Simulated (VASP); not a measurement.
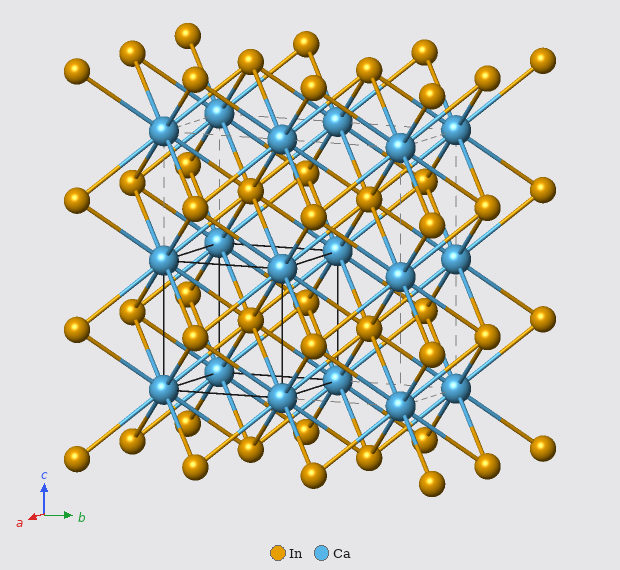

CaIn (space group Pm-3m, No. 221). Coordinates: a cell listed in the Materials Project, as set up for an electronic-structure calculation.

Bonds are taken as Ca–In below 3.7 Å; no other contact counts. Atoms with one bond or none are removed and atoms with two bonds are replaced by edges, until no such atom is left.

Q: What kind of net remains, and which atoms are its nodes?

A: A uninodal 8-connected, three-periodic net: In and Ca are 8-connected nodes.

Q: Name the underlying net.

A: It is the bcu net, known from CsCl and the body-centred cubic metals.

Q: Is the net interpenetrated?

A: It is a single net, without interpenetration.

Q: Give the first six terms of the coordination sequence (nodes one, two, three … edges away).

A: In and Ca: 8, 26, 56, 98, 152, 218.

Q: How many nodes does the smallest cycle have?

A: Four.

The simplified net, drawn on the atoms' positions. Nodes are coloured by element. Short stubs are edges that leave the cut-out.

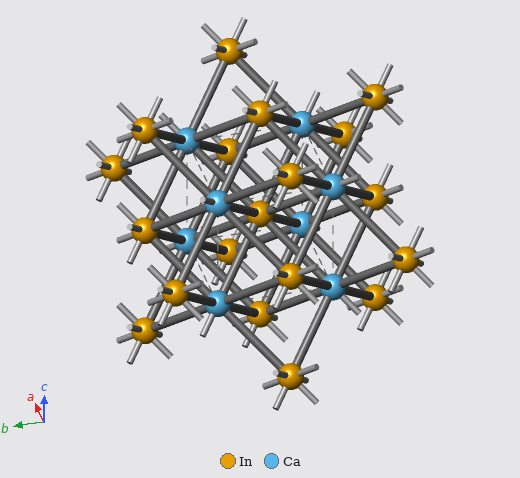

The PBE single point behind this (2 atoms in its input) needed 17 s (wall time) on one MPI rank of Intel Xeon Platinum 8488C (Sapphire Rapids). Command: `mpirun -np 1 vasp_std > vasp.out`. The host was shared with other jobs.
